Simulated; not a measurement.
# WN2: an internal coordinate against the cell

How does the energy of WN2 (P-6m2, No. 187; 3 atoms in the cell) change over two coordinates at once? A grid of runs gives the map.

Method: DFT PBE, scalar-relativistic, plane waves, PAW.

73 further runs of the same task are left out: 1 that didn't finish, 72 set aside as unsound or not needed.

### 1 Starting point

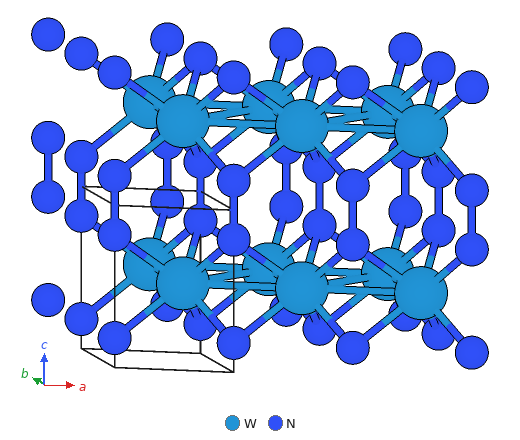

The starting structure, seen slightly off an axis (tungsten blue, nitrogen blue). 3×2×2 cells are drawn. Atoms on the faces are drawn again on the opposite ones.

As a file:

```cif
data_structure
_symmetry_space_group_name_H-M 'P 1'
_symmetry_Int_Tables_number 1
_cell_length_a 2.9253
_cell_length_b 2.9253
_cell_length_c 3.9126
_cell_angle_alpha 90.000
_cell_angle_beta 90.000
_cell_angle_gamma 120.000
_cell_volume 28.99
loop_
_atom_site_label
_atom_site_type_symbol
_atom_site_fract_x
_atom_site_fract_y
_atom_site_fract_z
_atom_site_occupancy
W1 W 0.66667 0.33333 0.50000 1
N1 N 0.00000 0.00000 0.81825 1
N2 N 0.00000 0.00000 0.18175 1
```

It goes back to an entry of the Materials Project, which need not be the stable form.

It is the result of an earlier relaxation at this level (volume 9.66 Å³/atom; gap on the mesh: 1.11 eV).

### 2 Plan of the scan

Atoms count from 1 in the order of the input.

The energy is mapped over a free internal coordinate and the cell.

- shift of N2 along [0 0 1], its symmetry partners moved as symmetry demands (measured in the relaxed cell): 11 values from −0.171 to 0.171 Å
- volume per atom at fixed shape: 11 values from 8.892 to 10.438 Å³

Nothing else is relaxed (all other coordinates fixed). Energies count from the relaxed crystal. Points are written as (first, second).

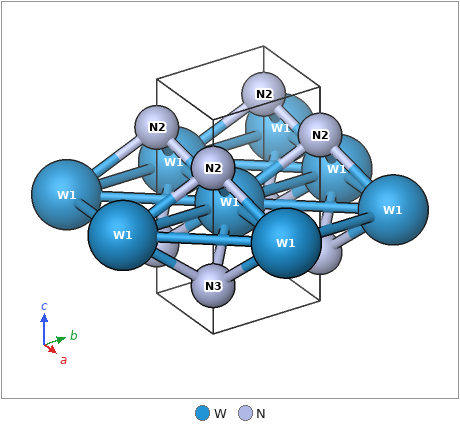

The geometry at (−0.171 Å, 10.129 Å³).

Of the runs on the grid, 8 are shown in the steps below; the others differ only in the two coordinates.

### 3 The run at (−0.171 Å, 10.129 Å³)

Contents of input.yaml:

```yaml
crystal:
  lattice:
    - [2.9713491729, 0.0, 0.0]
    - [-1.4856745864, 2.5732638672, 0.0]
    - [0.0, 0.0, 3.9742008677]
  atoms:
    - { symbol: W, position: [0.6666666667, 0.3333333333, 0.5] }
    - { symbol: "N", position: [1.0, 0.0, 0.7745469897] }
    - { symbol: "N", position: [1.0, 0.0, 0.2254530103] }
basis:
  ecutwfc: 520.0
kpoints:
  mp_grid: { grid: [12, 12, 8] }
hamiltonian:
  xc: pbe
scf:
  occupations: { method: gaussian, width: 0.05 }
output:
  forces: true
  stress: true
  eigenvalues: true
```

On the command line:

```bash
$ dft run input.yaml --threads 1 --pin off --max-ram 2048MiB --backend cpu --events-out ev --progress --plain --runs-dir out
```

Output, cut to the lines that bear on the results:

```text
Warning: RAYON_NUM_THREADS=1 ignored (pool sized by the plan → 1); use --threads N
[...]
Pseudopotentials: kind: paw
Pseudopotential: W, paw, valence charge 14, recommended cutoff 420 eV (normal), W.paw
Pseudopotential: N, paw, valence charge 5, recommended cutoff 420 eV (normal), N.paw
Functional definition: PBE
[...]
Crystal: 3 atoms, lattice volume = 30.387 Å³
Basis set: ecut = 520 eV, 855 PW (Γ), exchange–correlation on 48×48×60 points (8 copies of the dense FFT grid, shifted against one another)
Bands: 16, of which v1, the nominal top of the filled ones, is band 12 counted from 1 (11 counted from 0)
Symmetry: 12 space group operations
Space group: P-6m2 (ITA 187), of the structure as read, at distance tolerance 3.1e-5 Å
k-points: 95 of 1152 (time reversal used)
[...]
SCF iter   1: F=—  HF=-11152.758557 eV  |F-HF|=—  |Δ(HF+E_count)|=         —  Δρ=9.44e-3  dr2=1.29e-2  ethr=1.77e-3  ⟨swp⟩=5.9  Hψ=8214  notcnv=0
[...]
SCF iter   6: F=-11152.760088 eV  HF=-11152.760088 eV  |F-HF|=3.55e-9  |Δ(HF+E_count)|=   5.07e-9  Δρ=4.66e-6  dr2=1.65e-9  ethr=4.17e-10  ⟨swp⟩=5.7  Hψ=6177  notcnv=0
[...]
SCF converged after 6 iterations
Free energy (F): -11152.760088 eV
[...]
E sigma→0 (E₀):  -11152.759720 eV
Entropy (-TS):   -0.000737 eV (-0.246 meV/atom)
Fermi energy:    16.117934 eV
[...]
--- Forces (eV/Å), atoms counted from 1 ---
  atom   1  W     -0.00000000    -0.00000000     0.00000000
  atom   2  N     -0.00000000    -0.00000000     3.86456349
  atom   3  N     -0.00000000    -0.00000000    -3.86456349
[...]
--- Stress (GPa, compression-positive) ---
        9.161244       0.000000       0.000000
        0.000000       9.161244       0.000000
        0.000000       0.000000      14.914772
  P = ⅓ Tr σ = 11.0791 GPa (110.791 kbar)
--- Band table (eV; the first three rows and the last of 95) ---
  k-point 0: bands = ["-58.4811", "-22.7266", "-22.5980", "-22.5980", "-2.5472", "3.8273", "6.3589", "10.0382", "10.0382", "13.1548", "13.1548", "17.1094", "19.5351", "19.7148", "19.7148", "20.3323"]
[...]
```

Run time: 2.3 s. Hardware: 1 thread of Intel Xeon 6975P-C (Granite Rapids), shared host; peak memory 0.41 GiB.

Energy on the map's scale: 289 meV/atom.

### 4 Point (−0.034 Å, 8.892 Å³)

Contents of input.yaml:

```yaml
crystal:
  lattice:
    - [2.8451029402, 0.0, 0.0]
    - [-1.4225514701, 2.4639314226, 0.0]
    - [0.0, 0.0, 3.8053456244]
  atoms:
    - { symbol: W, position: [0.6666666667, 0.3333333333, 0.5] }
    - { symbol: "N", position: [1.0, 0.0, 0.8095113313] }
    - { symbol: "N", position: [1.0, 0.0, 0.1904886687] }
basis:
  ecutwfc: 520.0
kpoints:
  mp_grid: { grid: [12, 12, 8] }
hamiltonian:
  xc: pbe
scf:
  occupations: { method: gaussian, width: 0.05 }
output:
  forces: true
  stress: true
  eigenvalues: true
```

On the command line:

```bash
$ dft run input.yaml --threads 1 --pin off --max-ram 2048MiB --backend cpu --events-out ev --progress --plain --runs-dir out
```

Output, cut to the lines that bear on the results:

```text
Warning: RAYON_NUM_THREADS=1 ignored (pool sized by the plan → 1); use --threads N
[...]
[... 4 set-up lines as earlier in the session ...]
[...]
Crystal: 3 atoms, lattice volume = 26.676 Å³
Basis set: ecut = 520 eV, 711 PW (Γ), exchange–correlation on 48×48×60 points (8 copies of the dense FFT grid, shifted against one another)
Bands: 16, of which v1, the nominal top of the filled ones, is band 12 counted from 1 (11 counted from 0)
[... 1 set-up line as earlier in the session ...]
Space group: P-6m2 (ITA 187), of the structure as read, at distance tolerance 3.0e-5 Å
k-points: 95 of 1152 (time reversal used)
[...]
SCF iter   1: F=—  HF=-11153.278504 eV  |F-HF|=—  |Δ(HF+E_count)|=         —  Δρ=1.26e-2  dr2=1.57e-2  ethr=1.77e-3  ⟨swp⟩=6.0  Hψ=8258  notcnv=0
[...]
SCF iter   6: F=-11153.279411 eV  HF=-11153.279411 eV  |F-HF|=1.55e-9  |Δ(HF+E_count)|=   2.24e-8  Δρ=5.62e-6  dr2=2.64e-9  ethr=2.52e-10  ⟨swp⟩=3.0  Hψ=5999  notcnv=0
[...]
SCF converged after 6 iterations
Free energy (F): -11153.279411 eV
[...]
E sigma→0 (E₀):  -11153.279411 eV
Fermi energy:    19.782521 eV
[...]
--- Forces (eV/Å), atoms counted from 1 ---
  atom   1  W      0.00000000    -0.00000000    -0.00000000
  atom   2  N     -0.00000000     0.00000000     2.60449632
  atom   3  N     -0.00000000    -0.00000000    -2.60449632
[...]
--- Stress (GPa, compression-positive) ---
       39.343013       0.000000      -0.000000
        0.000000      39.343013      -0.000000
       -0.000000      -0.000000      40.470088
  P = ⅓ Tr σ = 39.7187 GPa (397.187 kbar)
--- Band table (eV; the first three rows and the last of 95) ---
  k-point 0: bands = ["-55.2428", "-19.5988", "-19.2639", "-19.2639", "-1.6754", "7.1759", "7.5539", "12.7552", "12.7552", "16.7625", "16.7625", "18.5164", "21.2595", "21.2595", "23.0312", "23.9386"]
[...]
```

Wall time 2.1 s (1 thread of Intel Xeon 6975P-C (Granite Rapids), shared host); peak memory 0.42 GiB.

That is 116 meV/atom from the zero.

### 5 Grid point (0.171 Å, 8.892 Å³)

Changes to input.yaml since step 4:

```diff
@@ -7,4 +7,4 @@
     - { symbol: W, position: [0.6666666667, 0.3333333333, 0.5] }
-    - { symbol: "N", position: [1.0, 0.0, 0.8095113313] }
-    - { symbol: "N", position: [1.0, 0.0, 0.1904886687] }
+    - { symbol: "N", position: [1.0, 0.0, 0.8619578437] }
+    - { symbol: "N", position: [1.0, 0.0, 0.1380421563] }
 basis:
```

On the command line:

```bash
$ dft run input.yaml --threads 1 --pin off --max-ram 2048MiB --backend cpu --events-out ev --progress --plain --runs-dir out
```

Output, cut to the lines that bear on the results:

```text
[...]
SCF converged after 6 iterations
Free energy (F): -11149.745981 eV
[...]
E sigma→0 (E₀):  -11149.745739 eV
Entropy (-TS):   -0.000484 eV (-0.161 meV/atom)
Fermi energy:    20.098355 eV
[...]
--- Forces (eV/Å), atoms counted from 1 ---
  atom   1  W      0.00000000     0.00000000    -0.00000000
  atom   2  N      0.00000000    -0.00000000   -29.90733539
  atom   3  N     -0.00000000     0.00000000    29.90733539
[...]
--- Stress (GPa, compression-positive) ---
       13.781774      -0.000000      -0.000000
        0.000000      13.781774       0.000000
       -0.000000       0.000000     216.637597
  P = ⅓ Tr σ = 81.4004 GPa (814.004 kbar)
--- Band table (eV; the first three rows and the last of 95) ---
  k-point 0: bands = ["-54.6853", "-19.0700", "-18.6278", "-18.6278", "-6.3623", "7.0623", "8.2013", "11.3401", "11.3401", "16.4398", "19.0966", "19.0966", "19.3333", "19.3333", "23.3930", "25.0264"]
[...]
```

It took 2.2 s on 1 thread of Intel Xeon 6975P-C (Granite Rapids), shared host; peak memory 0.41 GiB.

On the map this point reads 1293 meV/atom.

### 6 Point (0.171 Å, 9.510 Å³)

Changes to input.yaml since step 5:

```diff
@@ -2,5 +2,5 @@
   lattice:
-    - [2.8451029402, 0.0, 0.0]
-    - [-1.4225514701, 2.4639314226, 0.0]
-    - [0.0, 0.0, 3.8053456244]
+    - [2.9095445103, 0.0, 0.0]
+    - [-1.4547722551, 2.5197394593, 0.0]
+    - [0.0, 0.0, 3.8915366874]
   atoms:
```

On the command line:

```bash
$ dft run input.yaml --threads 1 --pin off --max-ram 2048MiB --backend cpu --events-out ev --progress --plain --runs-dir out
```

Output, cut to the lines that bear on the results:

```text
[...]
SCF converged after 6 iterations
Free energy (F): -11150.475358 eV
[...]
E sigma→0 (E₀):  -11150.475112 eV
Entropy (-TS):   -0.000493 eV (-0.164 meV/atom)
Fermi energy:    18.532064 eV
[...]
--- Forces (eV/Å), atoms counted from 1 ---
  atom   1  W      0.00000000    -0.00000000     0.00000000
  atom   2  N     -0.00000000    -0.00000000   -25.27832322
  atom   3  N      0.00000000    -0.00000000    25.27832322
[...]
--- Stress (GPa, compression-positive) ---
       -6.264564       0.000000       0.000000
        0.000000      -6.264564      -0.000000
        0.000000      -0.000000     152.017668
  P = ⅓ Tr σ = 46.4962 GPa (464.962 kbar)
--- Band table (eV; the first three rows and the last of 95) ---
  k-point 0: bands = ["-56.3094", "-20.6101", "-20.2879", "-20.2879", "-7.1675", "6.0873", "6.7966", "10.2824", "10.2824", "15.1821", "17.6170", "17.6170", "17.8303", "17.8303", "21.6249", "23.1651"]
[...]
```

Wall time 2.3 s (1 thread of Intel Xeon 6975P-C (Granite Rapids), shared host); peak memory 0.41 GiB.

That is 1050 meV/atom from the zero.

### 7 Grid point (0.000 Å, 9.820 Å³)

Contents of input.yaml:

```yaml
crystal:
  lattice:
    - [2.9408214836, 0.0, 0.0]
    - [-1.4704107418, 2.5468261128, 0.0]
    - [0.0, 0.0, 3.933369864]
  atoms:
    - { symbol: W, position: [0.6666666667, 0.3333333333, 0.5] }
    - { symbol: "N", position: [1.0, 0.0, 0.8182524167] }
    - { symbol: "N", position: [1.0, 0.0, 0.1817475833] }
basis:
  ecutwfc: 520.0
kpoints:
  mp_grid: { grid: [12, 12, 8] }
hamiltonian:
  xc: pbe
scf:
  occupations: { method: gaussian, width: 0.05 }
output:
  forces: true
  stress: true
  eigenvalues: true
  write_density: true
  write_potential: true
  elf: true
  volumetric_format: npy
```

On the command line:

```bash
$ dft run input.yaml --threads 1 --pin off --max-ram 2048MiB --backend cpu --events-out ev --progress --plain --runs-dir out
```

Output, cut to the lines that bear on the results:

```text
Warning: RAYON_NUM_THREADS=1 ignored (pool sized by the plan → 1); use --threads N
[...]
[... 4 set-up lines as earlier in the session ...]
[...]
Crystal: 3 atoms, lattice volume = 29.460 Å³
Basis set: ecut = 520 eV, 783 PW (Γ), exchange–correlation on 48×48×60 points (8 copies of the dense FFT grid, shifted against one another)
Bands: 16, of which v1, the nominal top of the filled ones, is band 12 counted from 1 (11 counted from 0)
[... 2 set-up lines as earlier in the session ...]
k-points: 95 of 1152 (time reversal used)
[...]
SCF iter   1: F=—  HF=-11153.617150 eV  |F-HF|=—  |Δ(HF+E_count)|=         —  Δρ=9.94e-3  dr2=1.59e-2  ethr=1.77e-3  ⟨swp⟩=6.0  Hψ=8132  notcnv=0
[...]
SCF iter   6: F=-11153.618188 eV  HF=-11153.618188 eV  |F-HF|=7.82e-11  |Δ(HF+E_count)|=   3.83e-8  Δρ=2.34e-6  dr2=8.56e-10  ethr=1.58e-10  ⟨swp⟩=7.0  Hψ=9909  notcnv=0
[...]
SCF converged after 6 iterations
Free energy (F): -11153.618188 eV
[...]
E sigma→0 (E₀):  -11153.618188 eV
Fermi energy:    17.656781 eV
[...]
--- Forces (eV/Å), atoms counted from 1 ---
  atom   1  W      0.00000000     0.00000000     0.00000000
  atom   2  N     -0.00000000     0.00000000    -0.06232552
  atom   3  N     -0.00000000     0.00000000     0.06232552
[...]
--- Stress (GPa, compression-positive) ---
       -4.981260       0.000000       0.000000
        0.000000      -4.981260       0.000000
        0.000000       0.000000      -6.727112
  P = ⅓ Tr σ = -5.5632 GPa (-55.632 kbar)
--- Band table (eV; the first three rows and the last of 95) ---
  k-point 0: bands = ["-57.6268", "-21.8323", "-21.6537", "-21.6537", "-3.3136", "5.1707", "6.1515", "11.2027", "11.2027", "15.0821", "15.0821", "16.0360", "18.4643", "18.4643", "20.5930", "21.3205"]
[...]
```

It took 3.1 s on 1 thread of Intel Xeon 6975P-C (Granite Rapids), shared host; peak memory 0.42 GiB.

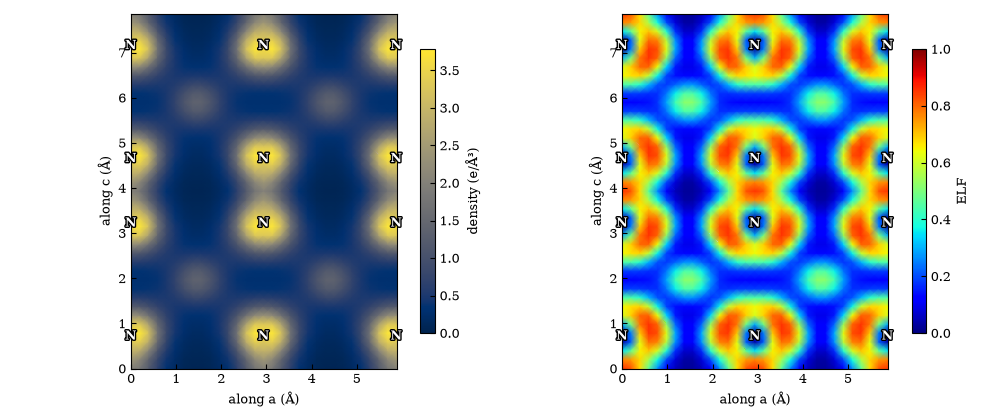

Density (left) and ELF (right) in a lattice plane of the grid's cell (edges 2.94 and 3.93 Å, at 0.000 of the third edge), which holds N. Only atoms in the plane are labelled. Both are smooth fields of the valence electrons: close to the nuclei they are not physical.

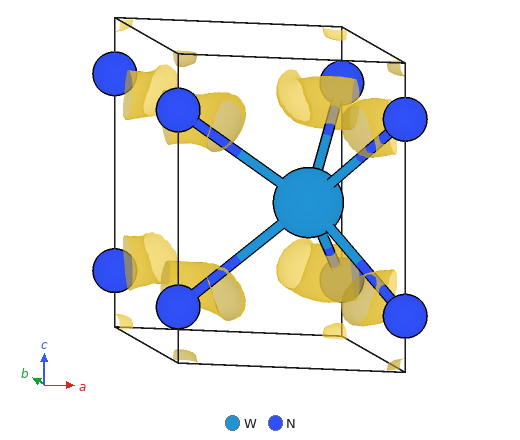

Surface of ELF = 0.79, drawn in one cell.

Maxima of ELF outside the ion cores: 0.87 beside N, off the lines to its neighbours, 0.7 Å from N; 0.85 on the N–N line, 0.7 Å from N; 0.64 between the atoms, 1.7 Å from W.

Energy on the map's scale: 2.7 meV/atom.

### 8 The run at (−0.103 Å, 9.665 Å³)

Contents of input.yaml:

```yaml
crystal:
  lattice:
    - [2.9252609854, 0.0, 0.0]
    - [-1.4626304927, 2.533350326, 0.0]
    - [0.0, 0.0, 3.9125575858]
  atoms:
    - { symbol: W, position: [0.6666666667, 0.3333333333, 0.5] }
    - { symbol: "N", position: [1.0, 0.0, 0.7920291605] }
    - { symbol: "N", position: [1.0, 0.0, 0.2079708395] }
basis:
  ecutwfc: 520.0
kpoints:
  mp_grid: { grid: [12, 12, 8] }
hamiltonian:
  xc: pbe
scf:
  occupations: { method: gaussian, width: 0.05 }
output:
  forces: true
  stress: true
  eigenvalues: true
```

On the command line:

```bash
$ dft run input.yaml --threads 1 --pin off --max-ram 2048MiB --backend cpu --events-out ev --progress --plain --runs-dir out
```

Output, cut to the lines that bear on the results:

```text
[...]
SCF converged after 6 iterations
Free energy (F): -11153.181450 eV
[...]
E sigma→0 (E₀):  -11153.181402 eV
Entropy (-TS):   -0.000096 eV (-0.032 meV/atom)
Fermi energy:    17.404104 eV
[...]
--- Forces (eV/Å), atoms counted from 1 ---
  atom   1  W      0.00000000    -0.00000000     0.00000000
  atom   2  N      0.00000000    -0.00000000     3.79536621
  atom   3  N      0.00000000    -0.00000000    -3.79536621
[...]
--- Stress (GPa, compression-positive) ---
       15.448481      -0.000000       0.000000
        0.000000      15.448481       0.000000
        0.000000       0.000000      10.083476
  P = ⅓ Tr σ = 13.6601 GPa (136.601 kbar)
--- Band table (eV; the first three rows and the last of 95) ---
  k-point 0: bands = ["-57.3163", "-21.5789", "-21.3995", "-21.3995", "-2.1469", "5.0017", "6.6577", "11.1485", "11.1485", "14.4988", "14.4988", "17.4553", "20.0363", "20.0363", "20.7887", "21.5779"]
[...]
```

Run time: 2.2 s. Hardware: 1 thread of Intel Xeon 6975P-C (Granite Rapids), shared host; peak memory 0.41 GiB.

That is 148 meV/atom from the zero.

### 9 Grid point (−0.171 Å, 10.284 Å³)

Contents of input.yaml:

```yaml
crystal:
  lattice:
    - [2.986428965, 0.0, 0.0]
    - [-1.4932144825, 2.5863233503, 0.0]
    - [0.0, 0.0, 3.994370198]
  atoms:
    - { symbol: W, position: [0.6666666667, 0.3333333333, 0.5] }
    - { symbol: "N", position: [1.0, 0.0, 0.7745469897] }
    - { symbol: "N", position: [1.0, 0.0, 0.2254530103] }
basis:
  ecutwfc: 520.0
kpoints:
  mp_grid: { grid: [12, 12, 8] }
hamiltonian:
  xc: pbe
scf:
  occupations: { method: gaussian, width: 0.05 }
output:
  forces: true
  stress: true
  eigenvalues: true
```

On the command line:

```bash
$ dft run input.yaml --threads 1 --pin off --max-ram 2048MiB --backend cpu --events-out ev --progress --plain --runs-dir out
```

Output, cut to the lines that bear on the results:

```text
Warning: RAYON_NUM_THREADS=1 ignored (pool sized by the plan → 1); use --threads N
[...]
[... 4 set-up lines as earlier in the session ...]
[...]
Crystal: 3 atoms, lattice volume = 30.852 Å³
Basis set: ecut = 520 eV, 855 PW (Γ), exchange–correlation on 48×48×60 points (8 copies of the dense FFT grid, shifted against one another)
Bands: 16, of which v1, the nominal top of the filled ones, is band 12 counted from 1 (11 counted from 0)
[... 2 set-up lines as earlier in the session ...]
k-points: 95 of 1152 (time reversal used)
[...]
SCF iter   1: F=—  HF=-11152.782442 eV  |F-HF|=—  |Δ(HF+E_count)|=         —  Δρ=9.27e-3  dr2=1.23e-2  ethr=1.77e-3  ⟨swp⟩=5.9  Hψ=8212  notcnv=0
[...]
SCF iter   6: F=-11152.784414 eV  HF=-11152.784414 eV  |F-HF|=7.65e-9  |Δ(HF+E_count)|=   3.41e-7  Δρ=8.01e-6  dr2=6.23e-9  ethr=4.17e-10  ⟨swp⟩=6.1  Hψ=7054  notcnv=0
[...]
SCF converged after 6 iterations
Free energy (F): -11152.784414 eV
[...]
E sigma→0 (E₀):  -11152.783942 eV
Entropy (-TS):   -0.000944 eV (-0.315 meV/atom)
Fermi energy:    15.791256 eV
[...]
--- Forces (eV/Å), atoms counted from 1 ---
  atom   1  W     -0.00000000     0.00000000    -0.00000000
  atom   2  N     -0.00000000     0.00000000     3.49527768
  atom   3  N     -0.00000000     0.00000000    -3.49527768
[...]
--- Stress (GPa, compression-positive) ---
        3.599725      -0.000000      -0.000000
       -0.000000       3.599725       0.000000
       -0.000000       0.000000      10.073270
  P = ⅓ Tr σ = 5.7576 GPa (57.576 kbar)
--- Band table (eV; the first three rows and the last of 95) ---
  k-point 0: bands = ["-58.8254", "-23.0546", "-22.9391", "-22.9391", "-2.7208", "3.5168", "6.1948", "9.8214", "9.8214", "12.8860", "12.8860", "16.7758", "19.1806", "19.3474", "19.3474", "19.9529"]
[...]
```

Run time: 2.5 s. Hardware: 1 thread of Intel Xeon 6975P-C (Granite Rapids), shared host; peak memory 0.39 GiB.

On the map this point reads 281 meV/atom.

[end of part 1 of 2]
